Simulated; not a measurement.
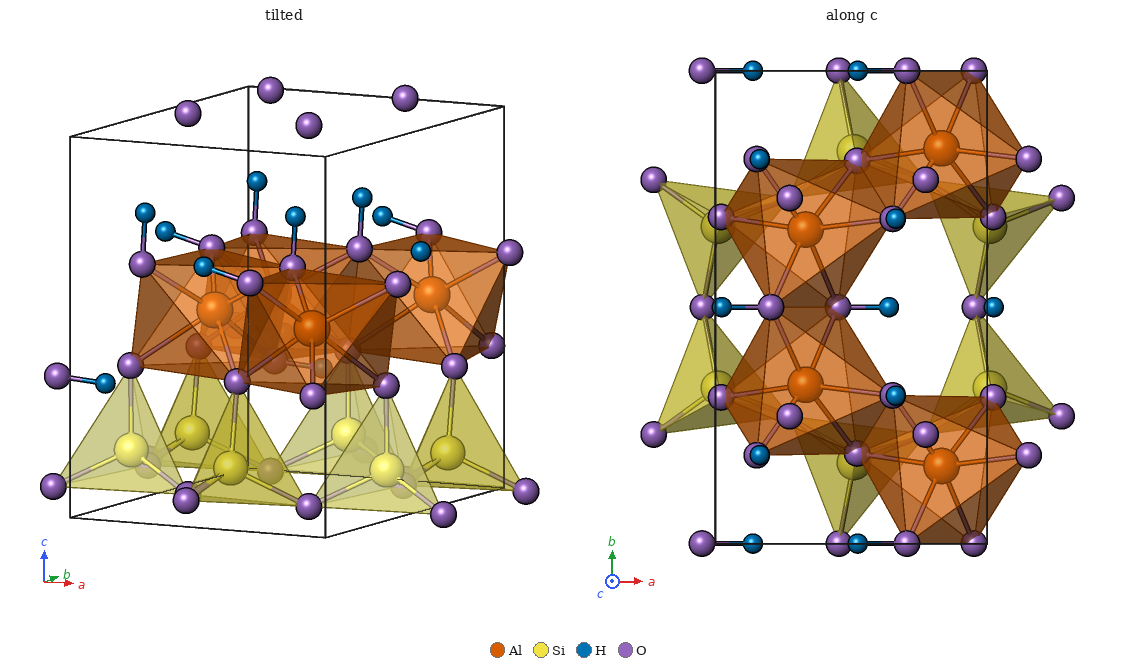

The figure gives a polyhedral picture of the atoms, viewed slightly off an axis and along the c axis. The frame is the conventional unit cell; atoms at its boundary are shown with their periodic copies. Some atoms of the next cells are drawn as well.

Al2Si2H4O9, space group Cm (No. 8), a = 5.115 Å, b = 8.888 Å, c = 7.118 Å, α = 90.00°, β = 91.75°, γ = 90.00°. The starting point was a structure listed in the Materials Project. Earlier steps of the study may have refined or changed the cell and positions. A calculation with the program used it as input.

This one geometry was computed with an electronic-structure code (DFT, plane waves, PAW) at four levels of theory: PBE0, HSE06, r2SCAN and PBE.

Which level gives the highest pressure at this volume, and what does that say about its equilibrium volume?

Highest: PBE (6.3 GPa), which points to the largest equilibrium volume. Lowest, with the smallest volume: PBE0 (0.6 GPa), HSE06 (0.7 GPa) and r2SCAN (0.8 GPa). Levels within 0.5 GPa of each other can't be told apart.

How does the band gap change with the level of theory?

PBE: a gap of 5.31 eV, indirect; r2SCAN: a gap of 6.00 eV, indirect; HSE06: a gap of 7.19 eV, indirect; PBE0: a gap of 7.95 eV, indirect.

Collect the results in a table.

| level | cutoff (eV) | k-mesh of the run's cell | gap (eV) | pressure (GPa) |
| --- | --- | --- | --- | --- |
| PBE0 | 420 | 4×4×2 | 7.95 | 0.6 |
| HSE06 | 420 | 4×4×2 | 7.19 | 0.7 |
| r2SCAN | 500 | 6×6×4 | 6.00 | 0.8 |
| PBE | 420 | 6×6×4 | 5.31 | 6.3 |

Gaps are taken on the k-mesh, the band path or extra points of each run.

Wall times with 17 atoms in the input: PBE band structure, 3.8 s; r2SCAN single point, 4.4 s; HSE06 single point, 30 s; PBE0 single point, 34 s. They ran on one NVIDIA H100 GPU, with 2 threads of AMD EPYC 7R13 (Zen 3). Each time covers all that its run computed. The hosts were shared with other jobs. The program was a development build.
